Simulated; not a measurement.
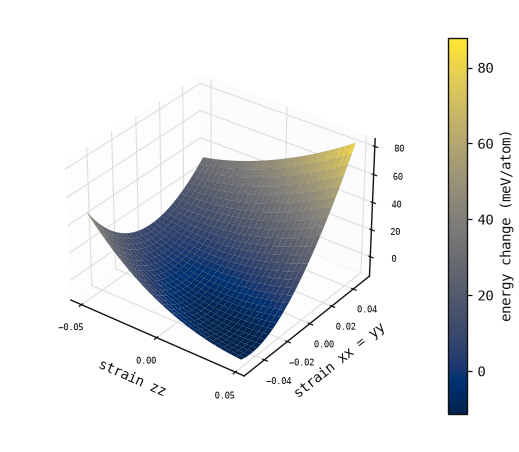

The picture above shows the map of the energy change over strain zz and strain xx = yy.

How it was computed, with an electronic-structure code: biaxial strain in the xy plane and strain along z of a crystal, fractional coordinates fixed, by plane-wave density functional theory with PAW datasets, free energies less that of the undisturbed cell, pressure positive in compression. Level: PBEsol, no spin polarisation.

> For which of these solids was it computed?
A. Y, P6_3/mmc (No. 194), 33.2 Å³/atom
B. W₃N₄, Pm-3m (No. 221), 10.4 Å³/atom
C. Ga, Cmcm (No. 63), 18.7 Å³/atom

C, Ga: energy change from −11.36 meV/atom to 87.88 meV/atom. The others give: Y, energy change from −12 meV/atom to 147 meV/atom; W₃N₄, energy change from 0 meV/atom to 324 meV/atom.

For Ga, limits of the calculation: reference crystal is not relaxed.

For Y, limits of the calculation: reference crystal is not relaxed.

Timing: 75 of the runs behind this (PBEsol single point; inputs of 2 to 7 atoms) needed 1.5 to 41 s of wall time each (median 9.5 s), on 1 to 2 threads of various AMD EPYC, Arm Neoverse and Intel Xeon processors. The hosts were shared, and the program was a development build.
